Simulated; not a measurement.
## Two runs on PtS2

System: PtS2 (slab, 6 atoms in the cell).
Method of run A: DFT PBE+D3(BJ), scalar-relativistic, plane waves, PAW, PAW set soft_1, no spin polarisation.

The structure derives from an entry of the Crystallography Open Database. Text and figures count atoms from 1; the logs count them from 0 in places.

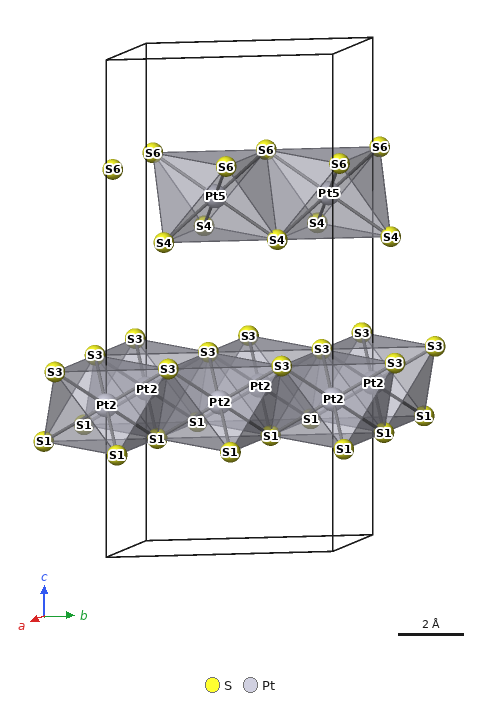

Fig. 1: The structure as given in the input (polyhedral view of the 1 × 2 repeat of the cell, with the vacuum cut short, seen slightly off an axis; polyhedra are completed across the faces of the cell; atoms are numbered from 1 in the order of the input). An atom can appear more than once, as a periodic image.

## Input, run A
```yaml
crystal:
  lattice:
    - [3.5415278079, 0.0, 0.0]
    - [-1.7707639039, 3.0670530498, 0.0]
    - [0.0, 0.0, 22.4670615492]
  atoms:
    - { symbol: S, position: [0.6666666667, 0.3333333333, 0.2002932155] }
    - { symbol: Pt, position: [0.0, 0.0, 0.2555637004] }
    - { symbol: S, position: [0.3333333333, 0.6666666667, 0.3108341854] }
    - { symbol: S, position: [0.5, 1.3333333333, 0.4683981816] }
    - { symbol: Pt, position: [1.1666666667, 1.6666666667, 0.5236686665] }
    - { symbol: S, position: [0.8333333333, 1.0, 0.5789391515] }
basis:
  ecutwfc: 420
kpoints:
  mp_grid: { grid: [9, 9, 1] }
hamiltonian:
  xc: pbe
  pseudopotentials: { kind: paw, paw: { folder: soft_1 } }
  dispersion: d3bj
scf:
  occupations: { method: gaussian, width: 0.05 }
output:
  forces: true
  eigenvalues: true
efield:
  axis: 3
  dipole_correction: true
  ramp_width: 0.04
```

Command:
```bash
dft run input.yaml --threads 1 --pin off --max-ram 3072MiB --backend cpu --events-out ev --progress --plain --runs-dir out
```

Hardware: 1 thread of Arm Neoverse V2, 24 GiB of memory available, shared host.

## Output, shortened to warnings, some set-up lines, iterations and results (run A)
```
Basis set: ecut = 420 eV, 4713 PW (Γ), exchange–correlation on 48×48×320 points (8 copies of the dense FFT grid, shifted against one another)
Symmetry: 1 space group operations
k-points: 41 of 81 (time reversal used)
Initial density: superposition of atomic densities (neutral atoms: chi_scale 0, normalization atom)
[...]
SCF iter   1: F=—  HF=-28664.417788 eV  |F-HF|=—  |Δ(HF+E_count)|=         —  Δρ=6.93e-2  dr2=1.44e1  ethr=3.10e-3  p=-0.000 e·Å  D=-2.98e-6 V/Å  ΔV_dip=0.00 eV  …
SCF iter   2: F=—  HF=-28662.200945 eV  |F-HF|=—  |Δ(HF+E_count)|=    2.22e0  Δρ=2.71e-2  dr2=2.46e0  ethr=3.10e-3  p=0.001 e·Å  D=4.23e-4 V/Å  ΔV_dip=-0.01 eV  …
SCF iter   3: F=—  HF=-28661.758501 eV  |F-HF|=—  |Δ(HF+E_count)|=   4.42e-1  Δρ=1.30e-2  dr2=1.55e-1  ethr=3.10e-3  p=0.000 e·Å  D=2.74e-4 V/Å  ΔV_dip=-0.01 eV  …
SCF iter   4: F=—  HF=-28661.749054 eV  |F-HF|=—  |Δ(HF+E_count)|=   9.45e-3  Δρ=1.15e-3  dr2=5.34e-3  ethr=2.58e-4  p=0.002 e·Å  D=1.37e-3 V/Å  ΔV_dip=-0.03 eV  …
SCF iter   5: F=—  HF=-28661.749381 eV  |F-HF|=—  |Δ(HF+E_count)|=   3.27e-4  Δρ=4.11e-4  dr2=9.56e-4  ethr=8.91e-6  p=-0.000 e·Å  D=-3.51e-4 V/Å  ΔV_dip=0.01 eV  …
SCF iter   6: F=—  HF=-28661.749879 eV  |F-HF|=—  |Δ(HF+E_count)|=   4.98e-4  Δρ=4.30e-4  dr2=2.37e-3  ethr=1.59e-6  p=0.004 e·Å  D=2.92e-3 V/Å  ΔV_dip=-0.07 eV  …
SCF iter   7: F=—  HF=-28661.749623 eV  |F-HF|=—  |Δ(HF+E_count)|=   2.56e-4  Δρ=1.78e-4  dr2=2.07e-4  ethr=1.59e-6  p=0.000 e·Å  D=2.61e-4 V/Å  ΔV_dip=-0.01 eV  …
SCF iter   8: F=—  HF=-28661.749679 eV  |F-HF|=—  |Δ(HF+E_count)|=   5.54e-5  Δρ=3.99e-5  dr2=1.34e-5  ethr=3.46e-7  p=0.001 e·Å  D=7.08e-4 V/Å  ΔV_dip=-0.02 eV  …
SCF iter   9: F=—  HF=-28661.749719 eV  |F-HF|=—  |Δ(HF+E_count)|=   4.04e-5  Δρ=1.58e-5  dr2=2.03e-6  ethr=2.23e-8  p=0.001 e·Å  D=7.71e-4 V/Å  ΔV_dip=-0.02 eV  …
SCF iter  10: F=-28661.749719 eV  HF=-28661.749719 eV  |F-HF|=5.79e-9  |Δ(HF+E_count)|=   7.32e-8  Δρ=5.21e-6  dr2=7.85e-8  ethr=1.67e-10  p=0.001 e·Å  D=8.07e-4 V/Å  …
SCF 1 converged in 10 iterations: F = -28661.749719 eV  dr2 = 7.85e-8
SCF converged after 10 iterations
Free energy (F): -28661.749719 eV
Harris-Foulkes:  -28661.749719 eV  (|F-HF|=5.79e-9)
Internal energy: -28661.749719 eV  (E = F + TS)
E sigma→0 (E₀):  -28661.749719 eV
Fermi energy:    2.000303 eV
Dipole field:    D = 0.000799 V/Å  (p = 0.001077 e·Å, saw-weighted, corrected)
Work function:   Φ+ = 5.3847 eV   Φ− = 5.4027 eV
Levels:          The Fermi level and band energies are counted from a zero that moves with the ramp; work functions are not
--- Per-component energies (eV) ---
  E_band       = -1172.140226
  E_kinetic    = 1610.826391
  E_local      = -37026.711769  (includes V_loc(G=0)·N_el)
  E_nonlocal   = 543.641666
  E_hartree    = 17622.188267
  E_xc         = -818.670822
  E_vxc        = -871.466500  (∫ρ·V_xc dr)
  E_paw        = -21400.771589  (= ΣΔE_a)
  E_vpaw       = -672.784188  (= ΣTr[D̂ρ^β])
  E_aug_tail   = 0.002212  (compensation charges beyond the density's cutoff)
  E_efield     = 0.000000  (sawtooth field / dipole correction)
  E_vefield    = 0.000001  (∫n·V_field dr)
  E_ewald      = 10809.621440
  E_disp       = -1.875516  (pairwise vdW)
  E_smearing   = -0.000000  (= −TS)
  E_closure    = 0.000000  (closes the sum)
  Σ components = -28661.749719   (vs F -28661.749719, Δ=0.00e0)
--- Forces (eV/Å), atoms counted from 1 ---
  atom   1  S     -0.00749281     0.00226343     0.00107966
  atom   2  Pt     0.01148227    -0.00247476     0.07035973
  atom   3  S     -0.01675724     0.00821586     0.05593571
  atom   4  S      0.01079385    -0.00906263    -0.06012379
  atom   5  Pt     0.00043477     0.00429203    -0.06449458
  atom   6  S      0.00154269    -0.00323303    -0.00281486
  max |Σ_I F_I| component: 5.81e-5 eV/Å
```

The input of run B differs as follows (lines with − go, lines with + come):
```diff
-  ecutwfc: 420
+  xc_grid: 4
+  mixing: { preconditioner: none }
+  convergence: { dr2_threshold: 1.0e-05 }
```

Predict how the results change.

The energy doesn't change within 0.01 meV per atom. The number of SCF iterations is the same.

## Output, shortened to warnings, some set-up lines, iterations and results (run B)
```
Warning: scf.convergence.dr2_threshold = 1e-5 eV is looser than this run's default, which is 1e-7 eV or tighter. The error in the forces grows as the threshold's square root, so leave the key out unless less accurate forces are enough
Basis set: ecut = 420 eV, 4713 PW (Γ), exchange–correlation on 96×96×640 points (64 copies of the dense FFT grid, shifted against one another)
Symmetry: 1 space group operations
k-points: 41 of 81 (time reversal used)
Initial density: superposition of atomic densities (neutral atoms: chi_scale 0, normalization atom)
[...]
SCF iter   1: F=—  HF=-28664.417771 eV  |F-HF|=—  |Δ(HF+E_count)|=         —  Δρ=6.93e-2  dr2=1.44e1  ethr=3.10e-3  p=-0.000 e·Å  D=-2.98e-6 V/Å  ΔV_dip=0.00 eV  …
SCF iter   2: F=—  HF=-28666.908195 eV  |F-HF|=—  |Δ(HF+E_count)|=    2.49e0  Δρ=7.09e-2  dr2=2.51e1  ethr=3.10e-3  p=0.002 e·Å  D=1.79e-3 V/Å  ΔV_dip=-0.04 eV  …
SCF iter   3: F=—  HF=-28661.769033 eV  |F-HF|=—  |Δ(HF+E_count)|=    5.14e0  Δρ=1.37e-2  dr2=1.55e-1  ethr=3.10e-3  p=-0.004 e·Å  D=-2.77e-3 V/Å  ΔV_dip=0.06 eV  …
SCF iter   4: F=—  HF=-28661.775359 eV  |F-HF|=—  |Δ(HF+E_count)|=   6.33e-3  Δρ=6.66e-3  dr2=2.73e-1  ethr=2.58e-4  p=0.025 e·Å  D=1.89e-2 V/Å  ΔV_dip=-0.42 eV  …
SCF iter   5: F=—  HF=-28661.774068 eV  |F-HF|=—  |Δ(HF+E_count)|=   1.29e-3  Δρ=5.14e-3  dr2=2.54e-1  ethr=2.58e-4  p=-0.024 e·Å  D=-1.80e-2 V/Å  ΔV_dip=0.41 eV  …
SCF iter   6: F=—  HF=-28661.749909 eV  |F-HF|=—  |Δ(HF+E_count)|=   2.42e-2  Δρ=6.31e-4  dr2=4.34e-3  ethr=2.58e-4  p=0.006 e·Å  D=4.25e-3 V/Å  ΔV_dip=-0.10 eV  …
SCF iter   7: F=—  HF=-28661.749811 eV  |F-HF|=—  |Δ(HF+E_count)|=   9.83e-5  Δρ=4.00e-4  dr2=6.99e-4  ethr=7.23e-6  p=0.000 e·Å  D=2.55e-4 V/Å  ΔV_dip=-0.01 eV  …
SCF iter   8: F=—  HF=-28661.749718 eV  |F-HF|=—  |Δ(HF+E_count)|=   9.29e-5  Δρ=1.43e-4  dr2=4.58e-5  ethr=1.16e-6  p=0.001 e·Å  D=9.45e-4 V/Å  ΔV_dip=-0.02 eV  …
SCF iter   9: F=—  HF=-28661.749721 eV  |F-HF|=—  |Δ(HF+E_count)|=   3.27e-6  Δρ=9.11e-5  dr2=2.78e-5  ethr=1.67e-8  p=0.001 e·Å  D=7.81e-4 V/Å  ΔV_dip=-0.02 eV  …
SCF iter  10: F=-28661.749718 eV  HF=-28661.749719 eV  |F-HF|=1.30e-6  |Δ(HF+E_count)|=   2.11e-6  Δρ=2.42e-5  dr2=1.98e-6  ethr=1.67e-8  p=0.001 e·Å  D=7.56e-4 V/Å  …
SCF 1 converged in 10 iterations: F = -28661.749718 eV  dr2 = 1.98e-6
SCF converged after 10 iterations
Stability not checked: this state was not tested for a lower state beside it, because the mixer in use, unlike msr1, does not test its closes by its own steps (another_mixer; see scf.mixing.algorithm and scf.lower_state_search)
Free energy (F): -28661.749718 eV
Harris-Foulkes:  -28661.749719 eV  (|F-HF|=1.30e-6)
Internal energy: -28661.749718 eV  (E = F + TS)
E sigma→0 (E₀):  -28661.749718 eV
Fermi energy:    2.000390 eV
Dipole field:    D = 0.001194 V/Å  (p = 0.001611 e·Å, saw-weighted, corrected)
Work function:   Φ+ = 5.3809 eV   Φ− = 5.4077 eV
Levels:          The Fermi level and band energies are counted from a zero that moves with the ramp; work functions are not
--- Per-component energies (eV) ---
  E_band       = -1172.144049
  E_kinetic    = 1610.832518
  E_local      = -37026.749288  (includes V_loc(G=0)·N_el)
  E_nonlocal   = 543.649079
  E_hartree    = 17622.217035
  E_xc         = -818.669848
  E_vxc        = -871.465452  (∫ρ·V_xc dr)
  E_paw        = -21400.777351  (= ΣΔE_a)
  E_vpaw       = -672.788307  (= ΣTr[D̂ρ^β])
  E_aug_tail   = 0.002212  (compensation charges beyond the density's cutoff)
  E_efield     = 0.000001  (sawtooth field / dipole correction)
  E_vefield    = 0.000002  (∫n·V_field dr)
  E_ewald      = 10809.621440
  E_disp       = -1.875516  (pairwise vdW)
  E_smearing   = -0.000000  (= −TS)
  E_closure    = 0.000000  (closes the sum)
  Σ components = -28661.749718   (vs F -28661.749718, Δ=0.00e0)
--- Forces (eV/Å), atoms counted from 1 ---
  atom   1  S     -0.00749567     0.00226377     0.00069706
  atom   2  Pt     0.01147983    -0.00247503     0.07068188
  atom   3  S     -0.01675186     0.00821331     0.05625278
  atom   4  S      0.01079507    -0.00906046    -0.06024307
  atom   5  Pt     0.00043124     0.00428922    -0.06452872
  atom   6  S      0.00154186    -0.00323002    -0.00271004
  max |Σ_I F_I| component: 1.50e-4 eV/Å
```

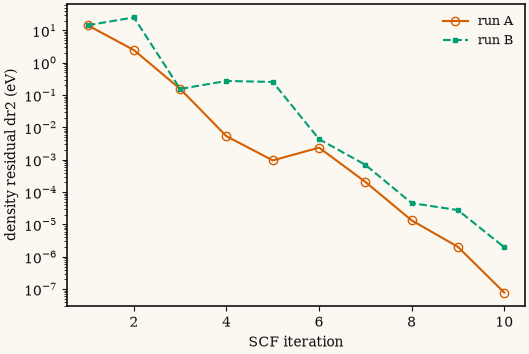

Fig. 2: Convergence of the two runs: density residual dr2 against the SCF iteration. Run A takes 10 iterations in all, and run B takes 10.

## The two runs side by side

| quantity | run A | run B |
| --- | --- | --- |
| outcome | converged | converged |
| free energy per atom (eV) | −4776.9583 | −4776.9583 |
| gap on the mesh (eV) | 1.50 | 1.50 |
| work function (eV) | 5.38 | – |
| largest force (eV/Å) | 0.071 | 0.072 |
| SCF iterations | 10 | 10 |
| irreducible k-points | 41 | 41 |
| plane waves at Γ | 4713 | 4713 |
| wall time (shared host) | 37 s | 49 s |

For both runs: Spin–orbit coupling is left out, which matters for Pt. For run B: These settings are looser than, or depart from, a standard set-up, so the numbers are not reference values for this system. Warnings: the SCF threshold is loose for the printed forces. The mesh needn't hold the band edges, so the true gap of this method can differ.
